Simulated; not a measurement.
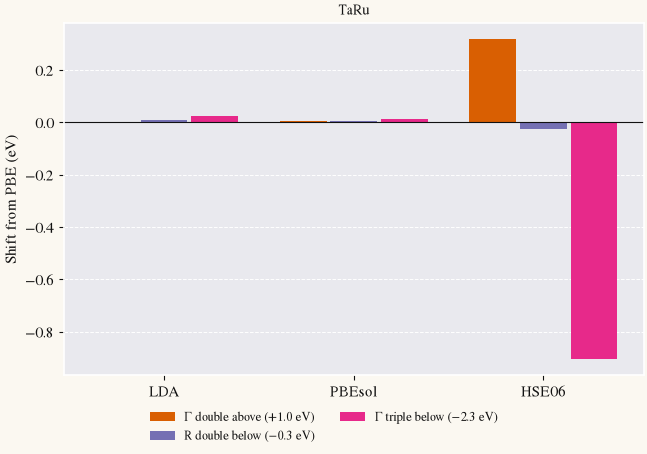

Levels near the Fermi level of CsCl-type TaRu, space group Pm-3m (No. 221), 2 atoms in the cell (cubic a = 3.187 Å), a metal, by four methods on one cell, as shifts from PBE. Each level is counted from the Fermi level of its run and named by k point, degeneracy (spin aside) and side; the legend gives its PBE energy.

Q: Which method departs most from PBE, and how?

A: HSE06: it moves Γ double above by +0.32 eV, R double below by −0.03 eV and Γ triple below by −0.90 eV. Exact exchange pushes filled levels down from the Fermi level and so widens the occupied bands. At these levels the other methods stay within 0.03 eV of PBE.

```
method  Γ double above (eV)  R double below (eV)  Γ triple below (eV)
   LDA                 0.97                −0.27                −2.32
   PBE                 0.98                −0.28                −2.35
PBEsol                 0.98                −0.28                −2.33
 HSE06                 1.30                −0.30                −3.25
```

Settings. LDA: built-in PAW, 8×8×8 k mesh, 420 eV cutoff, Fermi-Dirac smearing of 0.05 eV. PBE: built-in PAW, 8×8×8 k mesh, 420 eV cutoff, Fermi-Dirac smearing of 0.05 eV. PBEsol: built-in PAW, 8×8×8 k mesh, 420 eV cutoff, Fermi-Dirac smearing of 0.05 eV. HSE06: built-in PAW, 6×6×6 k mesh, 420 eV cutoff, Fermi-Dirac smearing of 0.05 eV. No run carries moments or holds spin-orbit coupling.

Spin-orbit coupling is left out, which matters for Ta. LDA, PBEsol and HSE06: the PAW data sets were made with another functional. HSE06: the k mesh is thin for exact exchange. The meshes or smearings differ, which moves the Fermi levels by some hundredths of an eV or more.

Wall-clock times with 2 atoms in the input: PBE single point, 0.45 s on 2 threads; LDA single point, 4 s on 2 threads; PBEsol single point, 5.4 s on 2 threads; HSE06 single point, 24 s on one NVIDIA H100 GPU, with 2 threads. They ran on 2 threads of various AMD EPYC and Intel Xeon processors, plus one NVIDIA H100 GPU for one of the runs. The times give a sense of scale, and aren't a controlled comparison. The hosts were shared with other jobs. The program was a development build.
